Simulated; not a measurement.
# Ti: single-point calculation

Ti (slab, 12 atoms in the cell), computed with DFT PBE+D3(BJ), scalar-relativistic, plane waves, PAW, no spin polarisation.

The structure derives from an entry of the Crystallography Open Database. It belongs to a series of runs on one base structure; here: the slab at its places in the relaxed adsorbed structure. Figures and captions count atoms from 1; the log counts them from 0 in places.

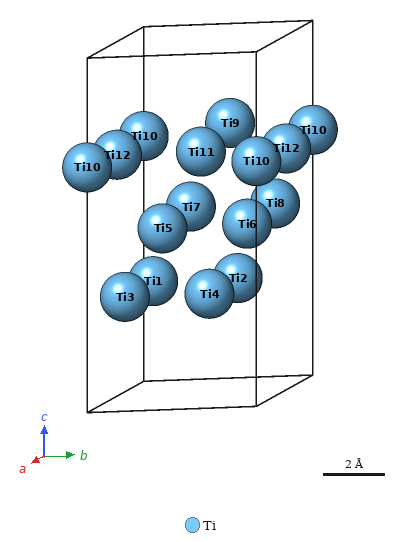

The structure (spheres-only view of the cell of the calculation, with the vacuum cut short, seen slightly off an axis; atoms are numbered from 1 in the order of the input). An atom can appear more than once, as a periodic image.

### Results in brief

```tsv
quantity	value
outcome	converged
electrons treated	144
free energy	−29993.3627 eV
work function, top face	4.40 eV
work function, bottom face	4.55 eV
Fermi energy	1.398 eV
gap on the k-point mesh	none (metallic)
work function (upper face)	4.40 eV
largest force (length of the vector)	0.899 eV/Å
hardware	4 threads of Intel Xeon (Sapphire Rapids), 16 GiB of memory available, shared host
wall time	8.7 s (CPU time 33 s)
peak memory	1.5 GiB
```

### The input
```yaml
crystal:
  lattice:
    - [5.7102790035, 0.0, 0.0]
    - [-2.8551395017, 4.9452466797, 0.0]
    - [0.0, 0.0, 22.8410232825]
  atoms:
    - { symbol: Ti, position: [0.3333333333, 0.1666666667, 0.3502470052] }
    - { symbol: Ti, position: [0.3333333333, 0.6666666667, 0.3502470052] }
    - { symbol: Ti, position: [0.8333333333, 0.1666666667, 0.3502470052] }
    - { symbol: Ti, position: [0.8333333333, 0.6666666667, 0.3502470052] }
    - { symbol: Ti, position: [0.6659811474, 0.33316363, 0.4422584243] }
    - { symbol: Ti, position: [0.6682866773, 0.8344158507, 0.4447289427] }
    - { symbol: Ti, position: [0.1642730847, 0.3335286639, 0.4513280331] }
    - { symbol: Ti, position: [0.1643659164, 0.8310236654, 0.451354752] }
    - { symbol: Ti, position: [0.0605797068, 0.5305110727, 0.5683897445] }
    - { symbol: Ti, position: [-0.0042116129, -0.0019805422, 0.5508955118] }
    - { symbol: Ti, position: [0.5373334497, 0.5171052186, 0.5481383545] }
    - { symbol: Ti, position: [0.5373386425, 0.0207545143, 0.54815217] }
basis:
  ecutwfc: 420
kpoints:
  mp_grid: { grid: [4, 4, 1] }
hamiltonian:
  xc: pbe
  dispersion: d3bj
scf:
  occupations: { method: gaussian, width: 0.1 }
output:
  forces: true
  eigenvalues: true
  write_density: true
  volumetric_format: npy
efield:
  axis: 3
  dipole_correction: true
  ramp_width: 0.04
```

Command:
```bash
dft run input.yaml --threads 4 --pin off --max-ram 10240MiB --backend cpu --events-out ev --progress --plain --runs-dir out
```

### What the program printed
```
Engine: dft, x86_64-unknown-linux-gnu
Pseudopotentials: kind: paw
Pseudopotential: Ti, paw, valence charge 12, recommended cutoff 420 eV (normal), Ti.paw
Functional definition: PBE
  parameter kappa = 0.804
  parameter beta = 0.06672455060314922
  exchange = pbe_x(kappa = kappa, mu = beta*pi^2/3)
  correlation = pbe_c(beta = beta)
Crystal: 12 atoms, lattice volume = 645.002 Å³
Basis set: ecut = 420 eV, 12701 PW (Γ), exchange–correlation on 80×80×320 points (8 copies of the dense FFT grid, shifted against one another)
Bands: 87, of which v1, the nominal top of the filled ones, is band 72 counted from 1 (71 counted from 0)
Symmetry: 1 space group operations
Space group: P1 (ITA 1), of the structure as read, at distance tolerance 8.6e-5 Å
k-points: 10 of 16 (time reversal used)
Non-local potential: Ti, projectors of the file, l = 0: 3, l = 1: 2, l = 2: 3, l = 3: 1
PAW form: soft (Blöchl's): semilocal exchange-correlation on the pseudo side does not see the compensation charge
PAW one-centre angular grid: Ti, 590 points (default); XC on 64 Gauss nodes
Initial density: superposition of atomic densities (neutral atoms: chi_scale 0, normalization atom), corrected by the library's trained network
Initial wavefunctions: pseudopotential atomic-orbital guess
Functional: x = pbe(κ = 0.804, μ = 0.2195149727645171), c = pbe(β = 0.06672455060314922)
SCF iter   1: F=—  HF=-29993.394264 eV  |F-HF|=—  |Δ(HF+E_count)|=         —  Δρ=6.56e-3  dr2=2.16e0  ethr=1.77e-3  p=0.026 e·Å  D=7.33e-3 V/Å  ΔV_dip=-0.17 eV  dr2_dipole=6.85e-1  V_vac-E_F(+/−)=4.08/4.24 eV  ⟨swp⟩=8.8  Hψ=4119  notcnv=0
efield: sawtooth ramp at fractional position 0.9393 (placed from the atoms, in the widest stretch of the axis that holds none; the zero of the levels goes with the place), width 0.0400; the density the first Hamiltonian is built on has a dipole p = 0.026 e·Å; the dipole correction subtracts the counter field D = 7.33e-3 V/Å, which shifts the + side's vacuum level by -0.17 eV against the − side's; the planar-averaged density in the ramp window peaks in size at 2.2e-5 e/Å³
preconditioner: auto → LDOS  [metal: Δε(μ)=0.015 eV  Ē_g=2.097 eV  σ=0.100 eV  W_gap=0.08  n_scr=92 (ndim 8)  ℏωp=10.1 eV  f_vac=0.603  D(μ)=22.63/eV (n_scr^D=162)  β→1.0]
SCF iter   2: F=—  HF=-29993.367204 eV  |F-HF|=—  |Δ(HF+E_count)|=   2.71e-2  Δρ=2.81e-3  dr2=5.45e-2  ethr=1.50e-3  p=0.012 e·Å  D=3.50e-3 V/Å  ΔV_dip=-0.08 eV  dr2_dipole=1.17e-3  V_vac-E_F(+/−)=4.39/4.47 eV  ⟨swp⟩=2.2  Hψ=1081  notcnv=0  defer=30
SCF iter   3: F=—  HF=-29993.363417 eV  |F-HF|=—  |Δ(HF+E_count)|=   3.79e-3  Δρ=1.05e-3  dr2=1.34e-2  ethr=3.78e-5  p=0.019 e·Å  D=5.36e-3 V/Å  ΔV_dip=-0.12 eV  dr2_dipole=6.65e-4  V_vac-E_F(+/−)=4.37/4.50 eV  ⟨swp⟩=2.7  Hψ=1788  notcnv=0  defer=35
SCF iter   4: F=—  HF=-29993.362528 eV  |F-HF|=—  |Δ(HF+E_count)|=   8.89e-4  Δρ=2.67e-4  dr2=8.96e-4  ethr=9.27e-6  p=0.020 e·Å  D=5.65e-3 V/Å  ΔV_dip=-0.13 eV  dr2_dipole=3.34e-6  V_vac-E_F(+/−)=4.39/4.52 eV  ⟨swp⟩=2.0  Hψ=1022  notcnv=0  defer=35
SCF iter   5: F=—  HF=-29993.362633 eV  |F-HF|=—  |Δ(HF+E_count)|=   1.05e-4  Δρ=1.25e-4  dr2=1.45e-4  ethr=6.22e-7  p=0.022 e·Å  D=6.06e-3 V/Å  ΔV_dip=-0.14 eV  dr2_dipole=3.87e-7  V_vac-E_F(+/−)=4.39/4.53 eV  ⟨swp⟩=2.4  Hψ=1107  notcnv=0  defer=35
SCF iter   6: F=—  HF=-29993.362675 eV  |F-HF|=—  |Δ(HF+E_count)|=   4.22e-5  Δρ=5.12e-5  dr2=2.97e-5  ethr=1.01e-7  p=0.023 e·Å  D=6.42e-3 V/Å  ΔV_dip=-0.15 eV  dr2_dipole=1.10e-6  V_vac-E_F(+/−)=4.40/4.54 eV  ⟨swp⟩=3.0  Hψ=1654  notcnv=0  defer=35
SCF iter   7: F=—  HF=-29993.362697 eV  |F-HF|=—  |Δ(HF+E_count)|=   2.19e-5  Δρ=1.65e-5  dr2=3.38e-6  ethr=2.06e-8  p=0.023 e·Å  D=6.58e-3 V/Å  ΔV_dip=-0.15 eV  dr2_dipole=5.20e-8  V_vac-E_F(+/−)=4.40/4.55 eV  ⟨swp⟩=2.0  Hψ=1465  notcnv=0  defer=23
SCF iter   8: F=—  HF=-29993.362698 eV  |F-HF|=—  |Δ(HF+E_count)|=   1.22e-6  Δρ=6.21e-6  dr2=4.80e-7  ethr=2.34e-9  p=0.024 e·Å  D=6.64e-3 V/Å  ΔV_dip=-0.15 eV  dr2_dipole=6.69e-10  V_vac-E_F(+/−)=4.40/4.55 eV  ⟨swp⟩=2.2  Hψ=1296  notcnv=0  defer=23
SCF iter   9: F=-29993.362699 eV  HF=-29993.362699 eV  |F-HF|=9.77e-8  |Δ(HF+E_count)|=   2.85e-7  Δρ=2.37e-6  dr2=6.21e-8  ethr=6.94e-11  p=0.024 e·Å  D=6.67e-3 V/Å  ΔV_dip=-0.15 eV  dr2_dipole=1.66e-10  V_vac-E_F(+/−)=4.40/4.55 eV  ⟨swp⟩=16.4  Hψ=3961  notcnv=0
SCF 1 converged in 9 iterations: F = -29993.362699 eV  dr2 = 6.21e-8
  greatest PAW one-centre occupation: 0.999 electrons in one spin orbital (limit 2), on the Ti atom at site 5 (counted from 0), in its partial waves of l = 0
```

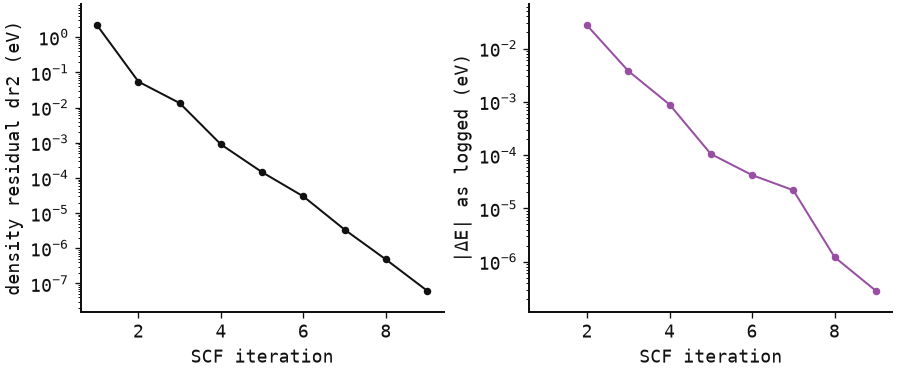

Convergence of the self-consistent field: density residual dr2 and size of the energy change against the SCF iteration. The residual falls at every step.

```
SCF converged after 9 iterations
Free energy (F): -29993.362699 eV
Harris-Foulkes:  -29993.362699 eV  (|F-HF|=9.77e-8)
Internal energy: -29993.244361 eV  (E = F + TS)
E sigma→0 (E₀):  -29993.303530 eV
Entropy (-TS):   -0.118338 eV (-9.861 meV/atom)
Fermi energy:    1.398378 eV
Dipole field:    D = 0.006659 V/Å  (p = 0.023737 e·Å, saw-weighted, corrected)
Work function:   Φ+ = 4.3979 eV   Φ− = 4.5500 eV
Levels:          The Fermi level and band energies are counted from a zero that moves with the ramp; work functions are not
--- Per-component energies (eV) ---
  E_band       = -3594.658546
  E_kinetic    = 3272.389264
  E_local      = -135420.120019  (includes V_loc(G=0)·N_el)
  E_nonlocal   = 107.164000
  E_hartree    = 65980.340009
  E_xc         = -1163.959614
  E_vxc        = -1455.596224  (∫ρ·V_xc dr)
  E_paw        = -12576.293834  (= ΣΔE_a)
  E_vpaw       = -2059.392647  (= ΣTr[D̂ρ^β])
  E_aug_tail   = 0.001460  (compensation charges beyond the density's cutoff)
  E_efield     = 0.000079  (sawtooth field / dipole correction)
  E_vefield    = 0.192880  (∫n·V_field dr)
  E_ewald      = 49812.298920
  E_disp       = -5.064626  (pairwise vdW)
  E_smearing   = -0.118338  (= −TS)
  E_closure    = -0.000000  (closes the sum)
  Σ components = -29993.362699   (vs F -29993.362699, Δ=0.00e0)
--- Forces (eV/Å), atoms counted from 1 ---
  atom   1  Ti    -0.30920383    -0.17879300     0.23123730
  atom   2  Ti    -0.17375334    -0.09968732     0.28688119
  atom   3  Ti     0.30677956     0.05021994    -0.27091856
  atom   4  Ti     0.19486691     0.24466788    -0.26690234
  atom   5  Ti     0.01907985     0.01230329     0.89878613
  atom   6  Ti    -0.10512719    -0.06846965     0.30457776
  atom   7  Ti     0.12857281    -0.02335831     0.10156244
  atom   8  Ti     0.03900899     0.12064505     0.09934574
  atom   9  Ti    -0.32629915    -0.18858417    -0.41108982
  atom  10  Ti     0.44559241     0.25948640    -0.13563723
  atom  11  Ti    -0.17345917     0.04605349    -0.41918258
  atom  12  Ti    -0.04606442    -0.17448461    -0.41847205
  max |Σ_I F_I| component: 1.88e-4 eV/Å
--- Band table (eV; the first three rows and the last of 10) ---
  k-point 0: bands = ["-55.5185", "-55.3366", "-55.2787", "-55.2412", "-55.2137", "-55.2075", "-55.1938", "-55.1774", "-55.1272", "-55.0754", "-54.9564", "-54.9083", "-31.9454", "-31.9313", "-31.9235", "-31.9161", "-31.9022", "-31.8805", "-31.8482", "-31.8147", "-31.7742", "-31.7620", "-31.7514", "-31.5719", "-31.5160", "-31.5129", "-31.4923", "-31.4896", "-31.4682", "-31.4250", "-31.4134", "-31.4106", "-31.4013", "-31.3802", "-31.3629", "-31.2826", "-31.2818", "-31.2560", "-31.2517", "-31.2461", "-31.2279", "-31.1822", "-31.1558", "-31.1449", "-31.1141", "-31.0946", "-31.0088", "-30.9668", "-4.1884", "-2.8399", "-1.6147", "-1.1072", "-1.0615", "-1.0272", "-0.9093", "-0.8736", "-0.8557", "-0.4836", "-0.3937", "-0.3255", "-0.2261", "-0.1558", "-0.1390", "0.4921", "0.5691", "0.5755", "1.1666", "1.3315", "1.5652", "1.6432", "1.7312", "1.7643", "1.9803", "1.9883", "2.0628", "2.1056", "2.1978", "2.2240", "2.2577", "2.3403", "2.3832", "2.3902", "2.4307", "2.4425", "2.4692", "2.6308", "2.6514"]
  k-point 1: bands = ["-55.5164", "-55.3208", "-55.2707", "-55.2509", "-55.2176", "-55.2130", "-55.2013", "-55.1774", "-55.1188", "-55.0816", "-54.9550", "-54.9120", "-31.9247", "-31.9043", "-31.8741", "-31.8651", "-31.8477", "-31.8177", "-31.7896", "-31.7843", "-31.7369", "-31.7278", "-31.7112", "-31.5920", "-31.5611", "-31.5376", "-31.5287", "-31.4838", "-31.4733", "-31.4617", "-31.4410", "-31.4071", "-31.3948", "-31.3795", "-31.3724", "-31.3544", "-31.3254", "-31.2793", "-31.2734", "-31.2631", "-31.2401", "-31.2244", "-31.1665", "-31.1371", "-31.1066", "-31.0904", "-31.0511", "-31.0096", "-3.7369", "-2.4111", "-1.3915", "-1.2083", "-0.9537", "-0.8729", "-0.8371", "-0.6628", "-0.6386", "-0.2310", "-0.1134", "-0.0700", "0.0082", "0.0653", "0.1056", "0.5433", "0.6281", "0.6653", "1.0501", "1.2472", "1.3747", "1.4774", "1.5031", "1.5840", "1.7210", "1.7776", "1.8202", "1.8607", "1.9417", "2.0006", "2.0931", "2.1031", "2.1636", "2.2589", "2.3298", "2.3903", "2.4547", "2.4866", "2.5129"]
  k-point 2: bands = ["-55.5143", "-55.2857", "-55.2811", "-55.2561", "-55.2344", "-55.2104", "-55.2095", "-55.1773", "-55.1024", "-55.0956", "-54.9534", "-54.9160", "-31.9189", "-31.8558", "-31.8108", "-31.7997", "-31.7611", "-31.7440", "-31.7338", "-31.7271", "-31.6890", "-31.6740", "-31.6254", "-31.6068", "-31.5994", "-31.5815", "-31.5707", "-31.5541", "-31.5241", "-31.5091", "-31.4997", "-31.4301", "-31.4172", "-31.4091", "-31.3530", "-31.3494", "-31.3374", "-31.3247", "-31.3209", "-31.2775", "-31.2621", "-31.2413", "-31.1799", "-31.1570", "-31.1130", "-31.0893", "-31.0745", "-31.0474", "-2.5766", "-2.5681", "-1.4222", "-1.4180", "-0.6081", "-0.5768", "-0.3749", "-0.3556", "-0.3230", "-0.3037", "0.3001", "0.3577", "0.3890", "0.4211", "0.5171", "0.6149", "0.7964", "0.8480", "0.8769", "0.9618", "0.9671", "1.0363", "1.0941", "1.2023", "1.3137", "1.3311", "1.3397", "1.4808", "1.5031", "1.5332", "1.6764", "1.8627", "1.9312", "2.0784", "2.1233", "2.2203", "2.2814", "2.4276", "2.7009"]
  k-point 9: bands = ["-55.5143", "-55.2857", "-55.2811", "-55.2560", "-55.2346", "-55.2104", "-55.2095", "-55.1773", "-55.1024", "-55.0956", "-54.9534", "-54.9160", "-31.9189", "-31.8558", "-31.8109", "-31.7997", "-31.7610", "-31.7440", "-31.7339", "-31.7272", "-31.6891", "-31.6742", "-31.6253", "-31.6065", "-31.5993", "-31.5814", "-31.5707", "-31.5541", "-31.5239", "-31.5092", "-31.4997", "-31.4302", "-31.4175", "-31.4091", "-31.3530", "-31.3492", "-31.3374", "-31.3248", "-31.3209", "-31.2774", "-31.2619", "-31.2413", "-31.1800", "-31.1571", "-31.1133", "-31.0894", "-31.0743", "-31.0472", "-2.5766", "-2.5681", "-1.4223", "-1.4180", "-0.6081", "-0.5766", "-0.3757", "-0.3552", "-0.3226", "-0.3040", "0.2997", "0.3576", "0.3886", "0.4213", "0.5163", "0.6148", "0.7962", "0.8485", "0.8762", "0.9617", "0.9668", "1.0362", "1.0941", "1.2022", "1.3141", "1.3313", "1.3404", "1.4813", "1.5034", "1.5334", "1.6765", "1.8623", "1.9311", "2.0781", "2.1230", "2.2208", "2.2815", "2.4282", "2.7007"]
```

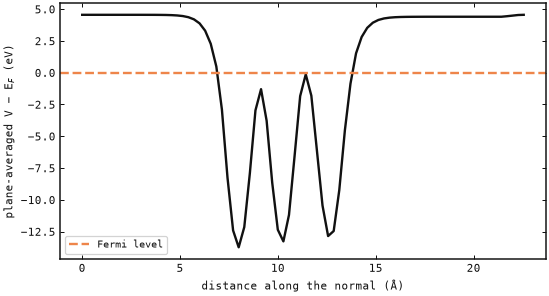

Plane average of the electrostatic potential energy of an electron across the cell, from the Fermi level. The vacuum level lies 4.40 eV above the Fermi level on the upper side and 4.55 eV on the lower.

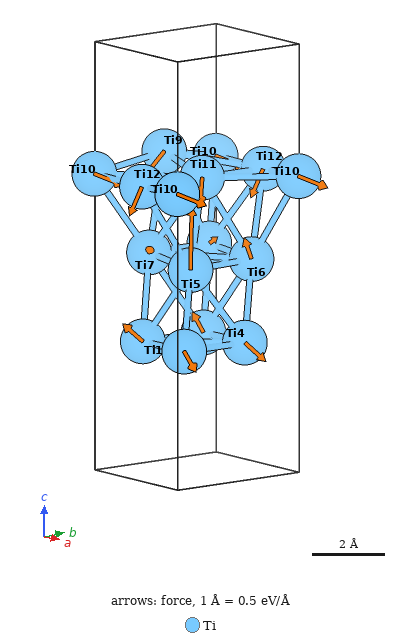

Forces on the atoms as orange arrows (ball-and-stick view of the cell of the calculation, with the vacuum cut short, seen slightly off an axis; atoms are numbered from 1 in the order of the input). The largest act on Ti5 (0.90 eV/Å); Ti9 (0.56 eV/Å); Ti10 (0.53 eV/Å); Ti11, Ti12 (0.46 eV/Å), among others. The geometry is not a stationary point of this energy.

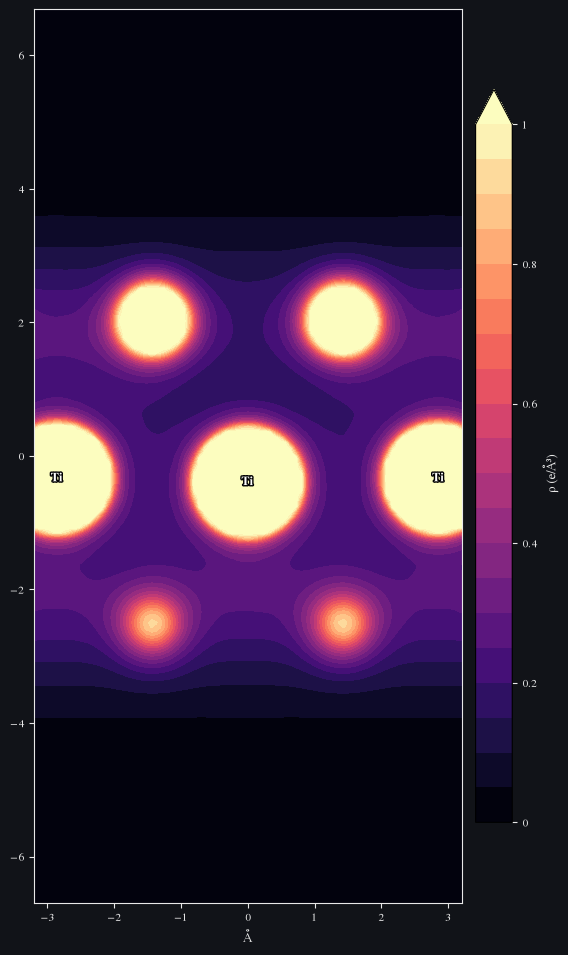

Valence pseudo-density on the (100) plane of the calculation cell, a cut from vacuum to vacuum. Ti–Ti (2.86 Å): ρ is about 0.21 e/Å³ halfway. The density dies away to nearly zero in the vacuum. In a PAW calculation such maps are meaningful between the atoms, not at the nuclei.

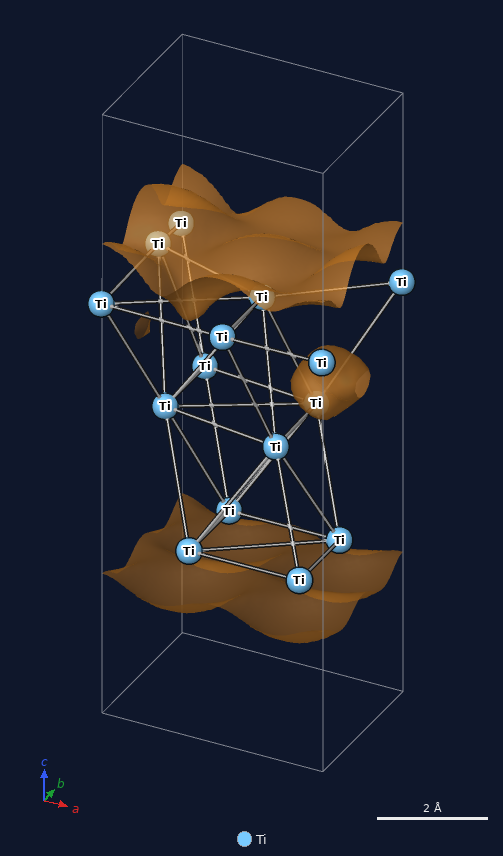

Isosurface of the valence electron density at 0.15 e/Å³ (orange), seen slightly off an axis. Sticks mark near contacts. At this value the density is joined into sheets; it holds about 95 % of the electrons treated as valence (semicore included). On the grid the lowest density along these lines, outside the cores, is 0.25 e/Å³ (Ti–Ti, 2.67 Å), 0.24 e/Å³ (Ti–Ti, 2.71 Å), 0.2 e/Å³ (Ti–Ti, 2.80 Å) and 0.21 e/Å³ (Ti–Ti, 2.84 Å).
